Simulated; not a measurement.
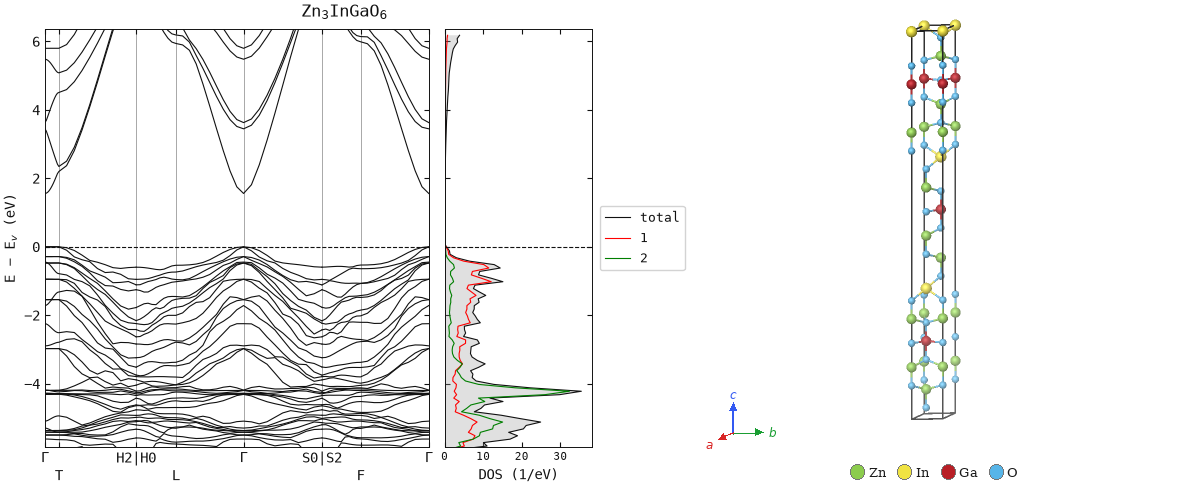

Band structure and density of states, beside the structure. Energies are counted from the top of the valence band. The partial curves are projected on Löwdin-orthogonalised atomic shells.

The material is Zn3InGaO6, space group R3m (No. 160), 11 atoms in the cell.

Computed with an electronic-structure code: DFT r2SCAN, scalar-relativistic, plane waves, PAW, no spin polarisation, 12×12×12 k mesh, 500 eV cutoff, Gaussian smearing of 0.02 eV.

Assign each number in the legend. The candidates: O 2p, Zn 3d.

1 is O 2p; 2 is Zn 3d.

Read off the fundamental gap and say whether it is direct.

The material is gapped. The gap along this path is 1.56 eV and direct: both edges lie at Γ.

Timing: the r2SCAN single point behind this (11 atoms in its input) took 12 min of wall time on 2 threads of virtual AMD Turin (Zen 5), with a peak memory of 3.9 GiB. The host was shared, and the program was a development build.
